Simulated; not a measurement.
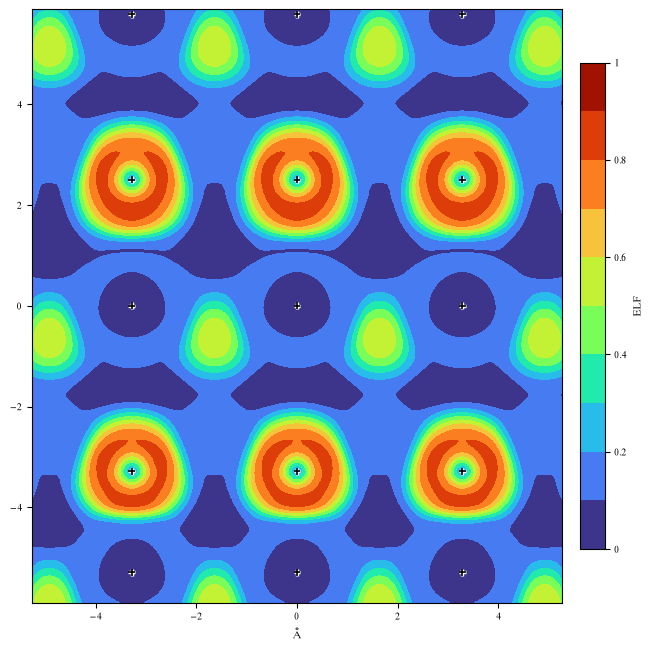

The ELF on a plane through atoms (crosses mark nuclei in the plane).

Theory: DFT PBE, scalar-relativistic, plane waves, PAW.

Candidates:
A. CoO, a = 3.17 Å, b = 3.17 Å, c = 5.29 Å, α = 90.00°, β = 90.00°, γ = 120.00°. Space group P6₃mc; a cell that goes back to a database of computed crystals (as listed there, or changed since), not necessarily the ambient phase; spin-polarised.
B. Ti₂AlC, a = 3.07 Å, b = 3.07 Å, c = 13.74 Å, α = 90.00°, β = 90.00°, γ = 120.00°. Space group P6₃/mmc; a cell that goes back to a database of computed crystals (as listed there, or changed since), not necessarily the ambient phase; computed without spin polarisation.
C. ZnO, a = 3.28 Å, b = 3.28 Å, c = 11.09 Å, α = 90.00°, β = 90.00°, γ = 120.00°. Space group P3m1; not relaxed (largest force 0.9 eV/Å); computed pressure about −3 GPa in this cell.

> Which system is this?

Candidate C: ZnO on the (010) plane of the conventional cell, which holds Zn and O. Zn–O (2.01 Å): the ELF peaks at about 0.85 in the valence shell of O, 0.6 Å from its nucleus, and is about 0.25 at the midpoint; no shared electron pair shows on this line.

Wall times: PBE single point (2 runs, 8 atoms), 9.3 to 67 s each on 2 threads; PBE cell relaxation (4 atoms), 9.8 min on one thread. They ran on various Arm Neoverse processors. The times give a sense of scale, and aren't a controlled comparison. The hosts were shared, so the times are rough. The program was a development build.
